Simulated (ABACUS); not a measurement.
## Run report: Rh, band-structure run

The run: band-structure run of Rh (Fm-3m, 1 atom in the cell). Method and program: Kohn-Sham DFT of a periodic cell, PBE, unnamed-code NC PBE, no spin polarisation (ABACUS 3.10.1).

The structure derives from an entry of the Crystallography Open Database. It belongs to a series of runs on one base structure; here: bands on the converged density.

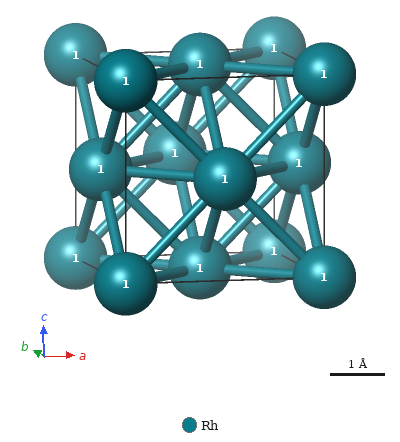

The input geometry (ball-and-stick view of the cell 4 times as large as that of the calculation, set on its symmetry axes, seen slightly off an axis; atoms are numbered from 1 in the order of the input). Near neighbours in the crystal (not all of them lie inside the picture): Rh has 12 Rh at 2.68 Å.

## Summary

```tsv
quantity	value
outcome	converged
space group (tolerance 0.01 Å)	Fm-3m (225)
electrons treated	17
Fermi energy of the self-consistent step	22.847 eV
hardware	4 threads of Intel Xeon (Emerald Rapids), 16 GiB of memory available, shared host
wall time	0.71 s (CPU time 2.4 s)
peak memory	0.4 GiB
```

## Remarks

Points of doubt noted for this run: home made orbitals.

## The input
```
INPUT_PARAMETERS
suffix              Rh
calculation         nscf
basis_type          lcao
pseudo_dir          ./
orbital_dir         ./
symmetry            -1
dft_functional      pbe
ecutwfc             100.0
pseudo_rcut         10
nspin               1
nbands              19
ks_solver           genelpa
smearing_method     fd
smearing_sigma      0.00367493
scf_thr             1e-07
scf_nmax            100
mixing_type         broyden
mixing_beta         0.7
init_chg            file
out_band            1
```

## File STRU
```
ATOMIC_SPECIES
Rh 102.9055 Rh.upf

NUMERICAL_ORBITAL
Rh_confined-atom_7au_3s2p2d1f.orb

LATTICE_CONSTANT
1.8897261246

LATTICE_VECTORS
2.6839652100 0.0000000000 0.0000000000
1.3419826050 2.3243820547 0.0000000000
1.3419826050 0.7747940182 2.1914484173

ATOMIC_POSITIONS
Direct

Rh
0.0
1
0.0000000000 0.0000000000 0.0000000000 1 1 1
```

## File KPT
```
K_POINTS
12
Line
0.00000000 0.00000000 0.00000000 10 // G
0.50000000 0.00000000 0.50000000 10 // X
0.50000000 0.25000000 0.75000000 10 // W
0.37500000 0.37500000 0.75000000 10 // K
0.00000000 0.00000000 0.00000000 10 // G
0.50000000 0.50000000 0.50000000 10 // L
0.62500000 0.25000000 0.62500000 10 // U
0.50000000 0.25000000 0.75000000 10 // W
0.50000000 0.50000000 0.50000000 10 // L
0.37500000 0.37500000 0.75000000 1 // K
0.62500000 0.25000000 0.62500000 10 // U
0.50000000 0.00000000 0.50000000 1 // X
```

Run as:
```bash
OMP_NUM_THREADS=1 mpirun -np 4 abacus > log
```

## Output
```
ABACUS v3.10.1

               Atomic-orbital Based Ab-initio Computation at UStc

 ------------------------------------------------------------------------------------

 READING GENERAL INFORMATION
                           global_out_dir = OUT.Rh/
                           global_in_card = INPUT
                               pseudo_dir = ./
                              orbital_dir = ./
                                    DSIZE = 4
                                    GSIZE = 1

 READING UNITCELL INFORMATION
                                    ntype = 1
                  lattice constant (Bohr) = 1.88973
              lattice constant (Angstrom) = 1

 READING ATOM TYPE 1
                               atom label = Rh
                      L=0, number of zeta = 3
                      L=1, number of zeta = 2
                      L=2, number of zeta = 2
                      L=3, number of zeta = 1
             number of atom for this type = 1

                        TOTAL ATOM NUMBER = 1
DIRECT COORDINATES
    atom                   x                   y                   z     mag                  vx                  vy                  vz
taud_Rh1            0.0000000000        0.0000000000        0.0000000000  0.0000        0.0000000000        0.0000000000        0.0000000000

                          Volume (Bohr^3) = 92.2597
                             Volume (A^3) = 13.6715

 Lattice vectors: (Cartesian coordinate: in unit of a_0)
             +2.68397                  +0                  +0
             +1.34198            +2.32438                  +0
             +1.34198           +0.774794            +2.19145
 Reciprocal vectors: (Cartesian coordinate: in unit of 2 pi/a_0)
            +0.372583           -0.215111           -0.152106
                   -0           +0.430222           -0.152106
                   +0                  -0           +0.456319
 The esolver type has been set to : ksdft_lcao

                PAO radial cut off (Bohr) = 10

 Read in pseudopotential file is Rh.upf
                     pseudopotential type = NC
          exchange-correlation functional = PBE
                 nonlocal core correction = 1
                        valence electrons = 17
                                     lmax = 2
                           number of zeta = 4
                     number of projectors = 6
                           L of projector = 0
                           L of projector = 0
                           L of projector = 1
                           L of projector = 1
                           L of projector = 2
                           L of projector = 2
     initial pseudo atomic orbital number = 10

 SETUP THE ELECTRONS NUMBER
            electron number of element Rh = 17
      total electron number of element Rh = 17
            AUTOSET number of electrons:  = 17
                           occupied bands = 9
                                   NLOCAL = 26
                                   NBANDS = 19
                                   NBANDS = 19
                                   NLOCAL = 26

%%%%%%%%%%%%%%%%%%%%%%%%%%%%%%%%%%%%%%%%%%%%%%%%%%%%%%%%%%%%%%%%%%%%%%%%%%%%%%%%%%%%%%%%%%%%%%%%%%%%%%%%%%
 Warning: the number of valence electrons in pseudopotential > 9 for Rh: [Kr] 4d8 5s1
 Pseudopotentials with additional electrons can yield (more) accurate outcomes, but may be less efficient.
 If you're confident that your chosen pseudopotential is appropriate, you can safely ignore this warning.
%%%%%%%%%%%%%%%%%%%%%%%%%%%%%%%%%%%%%%%%%%%%%%%%%%%%%%%%%%%%%%%%%%%%%%%%%%%%%%%%%%%%%%%%%%%%%%%%%%%%%%%%%%

 SETUP THE PLANE WAVE BASIS
 energy cutoff for charge/potential (unit:Ry) = 400
            fft grid for charge/potential = [ 36, 36, 36 ]
                        fft grid division = [ 3, 3, 3 ]
        big fft grid for charge/potential = [ 12, 12, 12 ]
                                     nbxx = 432
                                     nrxx = 11664

 SETUP PLANE WAVES FOR CHARGE/POTENTIAL
                    number of plane waves = 12387
                         number of sticks = 703

 PARALLEL PW FOR CHARGE/POTENTIAL
     PROC   COLUMNS(POT)             PW
        1            176           3097
        2            176           3098
        3            176           3097
        4            175           3095
 --------------- sum -------------------
        4            703          12387
                            number of |g| = 172
                                  max |g| = 36.0927
                                  min |g| = 0.208227

----------- Double Check Mixing Parameters Begin ------------
mixing_type: broyden
mixing_beta: 0.7
mixing_gg0: 1
mixing_gg0_min: 0.1
mixing_ndim: 8
----------- Double Check Mixing Parameters End ------------

 SETUP K-POINTS
                                    nspin = 1
                                   nkstot = 102
K-POINTS DIRECT COORDINATES
 KPOINTS    DIRECT_X    DIRECT_Y    DIRECT_Z  WEIGHT
       1  0.00000000  0.00000000  0.00000000  1.0000
       2  0.05000000  0.00000000  0.05000000  1.0000
       3  0.10000000  0.00000000  0.10000000  1.0000
       4  0.15000000  0.00000000  0.15000000  1.0000
       5  0.20000000  0.00000000  0.20000000  1.0000
       6  0.25000000  0.00000000  0.25000000  1.0000
       7  0.30000000  0.00000000  0.30000000  1.0000
       8  0.35000000  0.00000000  0.35000000  1.0000
       9  0.40000000  0.00000000  0.40000000  1.0000
      10  0.45000000  0.00000000  0.45000000  1.0000
      11  0.50000000  0.00000000  0.50000000  1.0000
      12  0.50000000  0.02500000  0.52500000  1.0000
      13  0.50000000  0.05000000  0.55000000  1.0000
      14  0.50000000  0.07500000  0.57500000  1.0000
      15  0.50000000  0.10000000  0.60000000  1.0000
      16  0.50000000  0.12500000  0.62500000  1.0000
      17  0.50000000  0.15000000  0.65000000  1.0000
      18  0.50000000  0.17500000  0.67500000  1.0000
      19  0.50000000  0.20000000  0.70000000  1.0000
      20  0.50000000  0.22500000  0.72500000  1.0000
      21  0.50000000  0.25000000  0.75000000  1.0000
      22  0.48750000  0.26250000  0.75000000  1.0000
      23  0.47500000  0.27500000  0.75000000  1.0000
      24  0.46250000  0.28750000  0.75000000  1.0000
      25  0.45000000  0.30000000  0.75000000  1.0000
      26  0.43750000  0.31250000  0.75000000  1.0000
      27  0.42500000  0.32500000  0.75000000  1.0000
      28  0.41250000  0.33750000  0.75000000  1.0000
      29  0.40000000  0.35000000  0.75000000  1.0000
      30  0.38750000  0.36250000  0.75000000  1.0000
[... 72 further k points ...]

           k-point number in this process = 102
       minimum distributed K point number = 102

[... K-POINTS CARTESIAN COORDINATES: 102 rows ...]

[... K-POINTS DIRECT COORDINATES: 102 rows ...]

 SETUP PLANE WAVES FOR WAVE FUNCTIONS
     energy cutoff for wavefunc (unit:Ry) = 100
              fft grid for wave functions = [ 36, 36, 36 ]
                    number of plane waves = 2085
                         number of sticks = 211

 PARALLEL PW FOR WAVE FUNCTIONS
     PROC   COLUMNS(POT)             PW
        1             52            520
        2             53            521
        3             53            522
        4             53            522
 --------------- sum -------------------
        4            211           2085

 SET NONLOCAL PSEUDOPOTENTIAL PROJECTORS
 max number of nonlocal projetors among all species is 6

 -------------------------------------------
 NONSELF-CONSISTENT
 -------------------------------------------

 SETUP SEARCHING RADIUS FOR PROGRAM TO SEARCH ADJACENT ATOMS
                  longest orb rcut (Bohr) = 7
   longest nonlocal projector rcut (Bohr) = 1.6
                     search radius (Bohr) = 17.2
              searching radius is (Bohr)) = 17.2
         searching radius unit is (Bohr)) = 1.89
                         PeriodicBoundary = 1
                        Radius(unit:lat0) = 9.1
                                   glayer = [ 6, 6, 6 ]
                             glayer_minus = [ 5, 5, 5 ]

Find the coordinate range of the input atom(unit:lat0).
                                  min_tau = [ -26.8, -15.5, -11 ]
                                  max_tau = [ 26.8, 15.5, 11 ]
                                BoxNumber = [ 11, 11, 11 ]

 SETUP EXTENDED REAL SPACE GRID FOR GRID INTEGRATION
                          real space grid = [ 36, 36, 36 ]
                 big cell numbers in grid = [ 12, 12, 12 ]
             meshcell numbers in big cell = [ 3, 3, 3 ]
                        extended fft grid = [ 21, 21, 21 ]
                dimension of extened grid = [ 55, 55, 55 ]
                            UnitCellTotal = 125
              Atom number in sub-FFT-grid = 1
    Local orbitals number in sub-FFT-grid = 26
                                ParaV.nnr = 23829
                                 init_chg = file
 try to read charge from file
 Read in the charge density: OUT.Rh//Rh-CHARGE-DENSITY.restart

 LCAO ALGORITHM --------------- ION=   1  ELEC=   1--------------------------------
[... levels at 102 k points of this process ...]

 Density error is 0.00000000000
----------------------------------------------------------
     Energy           Rydberg                 eV
----------------------------------------------------------
 E_KohnSham     -234.4608457779      -3190.0034604792
 E_KS(sigma->0) -234.4598950894      -3189.9905256974
 E_Harris       -234.4608457779      -3190.0034604792
 E_band         -5.6558501942        -76.9517896760
 E_one_elec     -49.5029136847       -673.5216937136
 E_Hartree      37.6202567496        511.8498520173
 E_xc           -37.8480140256       -514.9486487322
 E_Ewald        -184.7282734401      -2513.3571004871
 E_entropy(-TS) -0.0019013772        -0.0258695637
 E_descf        0.0000000000         0.0000000000
 E_exx          0.0000000000         0.0000000000
 E_Fermi        1.7119403620         23.2921435591
----------------------------------------------------------

 charge density convergence is achieved
 final etot is -3190.0034605 eV
 EFERMI = 23.292143559 eV

 STATE ENERGY(eV) AND OCCUPATIONS    NSPIN == 1
 1/102 kpoint (Cartesian) = 0.0000 0.0000 0.0000 (367 pws)
       1       -56.0339      0.0196078
       2       -23.4898      0.0196078
       3       -23.4898      0.0196078
       4       -23.4898      0.0196078
       5        14.8905      0.0196078
       6        19.7605      0.0196078
       7        19.7605      0.0196078
       8        19.7605      0.0196078
       9        21.8732      0.0196078
      10        21.8732      0.0196078
      11        38.6583        0.00000
      12        44.1323        0.00000
      13        44.1323        0.00000
      14        44.1323        0.00000
      15        58.2370        0.00000
      16        58.2370        0.00000
      17        58.2370        0.00000
      18        61.9505        0.00000
      19        61.9505        0.00000

 2/102 kpoint (Cartesian) = 0.018629 -0.010756 0.015211 (378 pws)
       1       -56.0302      0.0196078
       2       -23.5082      0.0196078
       3       -23.4966      0.0196078
       4       -23.4966      0.0196078
       5        15.0258      0.0196078
       6        19.6689      0.0196078
       7        19.8294      0.0196078
       8        19.8294      0.0196078
       9        21.7751      0.0196078
      10        21.9063      0.0196078
      11        38.8628        0.00000
      12        43.9427        0.00000
      13        44.1749        0.00000
      14        44.1749        0.00000
      15        56.4982        0.00000
      16        56.4982        0.00000
      17        58.2948        0.00000
      18        60.6769        0.00000
      19        63.6653        0.00000

 3/102 kpoint (Cartesian) = 0.037258 -0.021511 0.030421 (379 pws)
       1       -56.0193      0.0196078
       2       -23.5612      0.0196078
       3       -23.5163      0.0196078
       4       -23.5163      0.0196078
       5        15.4183      0.0196078
       6        19.4113      0.0196078
       7        20.0343      0.0196078
       8        20.0343      0.0196078
       9        21.5050      0.0196078
      10        22.0036      0.0196078
      11        39.4513        0.00000
      12        43.4352        0.00000
      13        44.2223        0.00000
      14        44.2223        0.00000
      15        54.0785        0.00000
      16        54.0785        0.00000
      17        57.8006        0.00000
      18        58.4628        0.00000
      19        65.7458        0.00000

 4/102 kpoint (Cartesian) = 0.055887 -0.032267 0.045632 (380 pws)
       1       -56.0023      0.0196078
       2       -23.6428      0.0196078
       3       -23.5469      0.0196078
       4       -23.5469      0.0196078
       5        16.0198      0.0196078
       6        19.0321      0.0196078
       7        20.3701      0.0196078
       8        20.3701      0.0196078
       9        21.1418      0.0196078
      10        22.1589      0.0196078
      11        40.3566        0.00000
      12        42.7904        0.00000
      13        44.0017        0.00000
      14        44.0017        0.00000
      15        52.3547        0.00000
      16        52.3547        0.00000
      17        54.6949        0.00000
      18        58.7367        0.00000
      19        62.7272        0.00000

 5/102 kpoint (Cartesian) = 0.074517 -0.043022 0.060843 (380 pws)
       1       -55.9809      0.0196078
       2       -23.7440      0.0196078
       3       -23.5854      0.0196078
       4       -23.5854      0.0196078
       5        16.7116      0.0196078
       6        18.5873      0.0196078
       7        20.8268      0.0196078
       8        20.8268      0.0196078
       9        20.8505      0.0196078
      10        22.3609      0.0196078
      11        41.4834        0.00000
      12        42.1761        0.00000
      13        43.1613        0.00000
      14        43.1613        0.00000
      15        51.8428        0.00000
      16        51.8428        0.00000
      17        51.8952        0.00000
      18        59.1296        0.00000
      19        60.0641        0.00000

 6/102 kpoint (Cartesian) = 0.093146 -0.053778 0.076053 (396 pws)
       1       -55.9572      0.0196078
       2       -23.8540      0.0196078
       3       -23.6280      0.0196078
       4       -23.6280      0.0196078
       5        17.2314      0.0196078
       6        18.1304      0.0196078
       7        20.9381      0.0196078
       8        21.3862      0.0196078
       9        21.3862      0.0196078
      10        22.5932      0.0196078
      11        41.4925        0.00000
      12        41.7447        0.00000
      13        41.7447        0.00000
      14        42.7204        0.00000
      15        49.6879        0.00000
      16        52.5495        0.00000
      17        52.5495        0.00000
      18        57.8293        0.00000
      19        59.6676        0.00000

[... levels at 96 further k points ...]

 --------------------------------------------
 !FINAL_ETOT_IS -3190.003460479248 eV
 --------------------------------------------

 Output bands in file: OUT.Rh/BANDS_1.dat
```

## Standard output
```
ABACUS v3.10.1

               Atomic-orbital Based Ab-initio Computation at UStc

%%%%%%%%%%%%%%%%%%%%%%%%%%%%%%%%%%%%%%%%%%%%%%%%%%%%%%%%%%%%%%%%%%%%%%%%%%%%%%%%%%%%%%%%%%%%%%%%%%%%%%%%%
 Warning: the number of valence electrons in pseudopotential > 9 for Rh: [Kr] 4d8 5s1
 Pseudopotentials with additional electrons can yield (more) accurate outcomes, but may be less efficient.
 If you're confident that your chosen pseudopotential is appropriate, you can safely ignore this warning.
%%%%%%%%%%%%%%%%%%%%%%%%%%%%%%%%%%%%%%%%%%%%%%%%%%%%%%%%%%%%%%%%%%%%%%%%%%%%%%%%%%%%%%%%%%%%%%%%%%%%%%%%%

 UNIFORM GRID DIM        : 36 * 36 * 36
 UNIFORM GRID DIM(BIG)   : 12 * 12 * 12
 ---------------------------------------------------------
 ---------------------------------------------------------
 SPIN    KPOINTS         PROCESSORS  THREADS     NBASE
 1       102             4           4           26
 ---------------------------------------------------------
 Use Systematically Improvable Atomic bases
 ---------------------------------------------------------
 ELEMENT ORBITALS        NBASE       NATOM       XC
 Rh      3s2p2d1f-7au    26          1
 ---------------------------------------------------------
 Initial plane wave basis and FFT box
 ---------------------------------------------------------
 -------------------------------------------
 NONSELF-CONSISTENT :
 -------------------------------------------
 START CHARGE      : file
 ITER       ETOT/eV          EDIFF/eV         DRHO     TIME/s
 GE1     -3.19000346e+03   0.00000000e+00   0.0000e+00   0.33
```
